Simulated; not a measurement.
Cell and atoms:

```cif
data_structure
_symmetry_space_group_name_H-M 'P 1'
_symmetry_Int_Tables_number 1
_cell_length_a 4.5739
_cell_length_b 4.5739
_cell_length_c 4.5739
_cell_angle_alpha 90.000
_cell_angle_beta 90.000
_cell_angle_gamma 90.000
_cell_volume 95.69
loop_
_atom_site_label
_atom_site_type_symbol
_atom_site_fract_x
_atom_site_fract_y
_atom_site_fract_z
_atom_site_occupancy
Zr1 Zr 0.00000 0.00000 0.00000 1
O1 O 0.50000 0.00000 0.00000 1
Zr2 Zr 0.00000 0.50000 0.50000 1
O2 O 0.50000 0.50000 0.50000 1
Zr3 Zr 0.50000 0.00000 0.50000 1
O3 O 0.00000 0.00000 0.50000 1
Zr4 Zr 0.50000 0.50000 0.00000 1
O4 O 0.00000 0.50000 0.00000 1
```

**Summarise the structure in words.**

The stoichiometry is ZrO. The structure has Fm-3m (No. 225) symmetry and a face-centred cubic lattice. Among the common structure types it is rock salt (NaCl type). The cell comprises 4 formula units: 4 Zr, 4 O. The polyhedra are ZrO6 octahedra; they share corners and edges. Zr is linked to six O in an octahedral arrangement at 2.29 Å. Around each O lie six Zr in an octahedral arrangement at 2.29 Å. Not all metal-metal contacts are counted. The bonds build a three-dimensional framework.

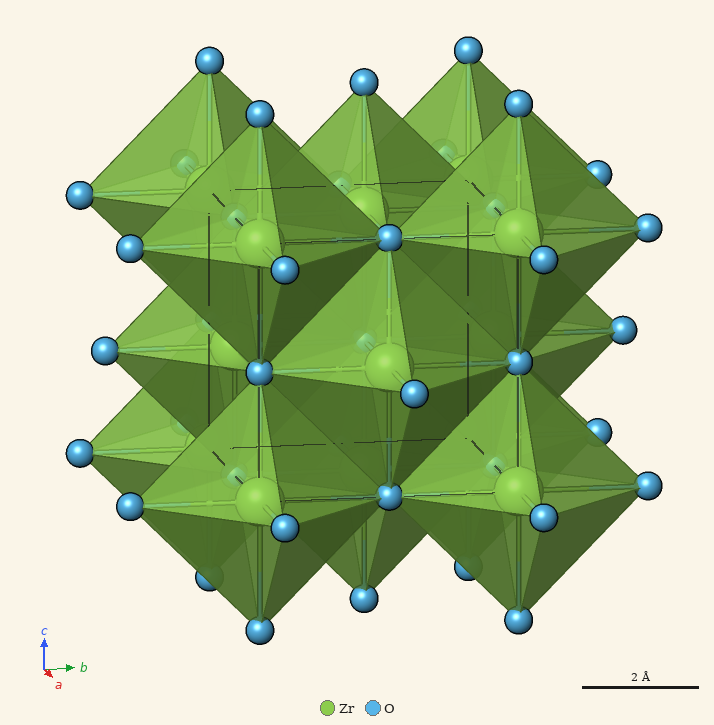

Polyhedral representation of a periodic structure, projected slightly off an axis. Atoms at the boundary of the conventional unit cell (the box) are drawn once for each face, edge or corner they touch. A few atoms beyond the faces are included.

The structure comes from a structure as deposited in the Crystallography Open Database, with elements exchanged, so it need not be a known form of the compound. A relaxation with the program, DFT r2SCAN, scalar-relativistic, plane waves, PAW gave the geometry drawn.

Timing: the r2SCAN cell relaxation behind this (2 atoms in its input) took 17 s (wall time) on one thread of Arm Neoverse V2, with a peak memory of 0.41 GiB. Command: `dft run input.yaml --threads 1 --pin off --max-ram 2560MiB --backend cpu --events-out ev --progress --plain --runs-dir out`. The host was shared with other jobs. The program was a development build.
